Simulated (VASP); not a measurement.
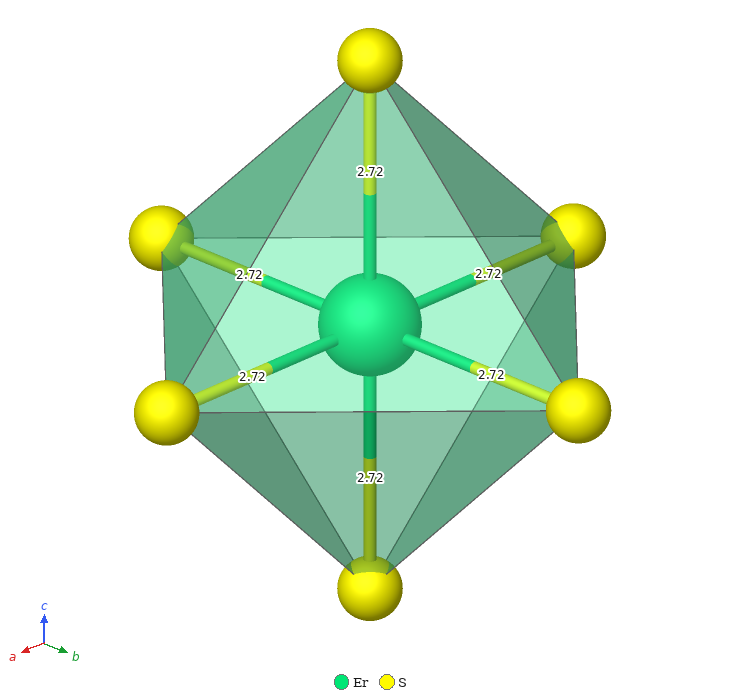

The ErS6 unit about Er in ErS. Origin: an entry of the Crystallography Open Database, as set up for an electronic-structure calculation.

ErS, space group Fm-3m (No. 225), a = 5.442 Å, b = 5.442 Å, c = 5.442 Å, α = 90.00°, β = 90.00°, γ = 90.00°

| site | Wyckoff | x | y | z |
| --- | --- | --- | --- | --- |
| Er | 4a | 0.0000 | 0.0000 | 0.0000 |
| S | 4b | 0.5000 | 0.0000 | 0.0000 |

Question: Give the distortion indices.

Answer: It is closest to the octahedron.

```json
{"measure": "mean bond length", "value": "2.721 Å"}
{"measure": "bond-length distortion index (Baur)", "value": "0.000"}
{"measure": "effective coordination number (Hoppe)", "value": "6.00"}
{"measure": "shape measure against the octahedron", "value": "0.00"}
{"measure": "shape measure against the trigonal prism", "value": "16.74"}
{"measure": "centre off the ligands' centroid by", "value": "0.00 Å"}
{"measure": "polyhedral volume", "value": "26.86 Å³"}
{"measure": "quadratic elongation", "value": "1.000"}
{"measure": "bond-angle variance", "value": "0.0 deg²"}
```

Timing: the PBE single point behind this (2 atoms in its input) took 64 s (wall time) on one MPI rank of AMD EPYC 9R45 (Zen 5). The command was `mpirun -np 1 vasp_std > vasp.out`. The host was shared with other jobs, which can slow a run.
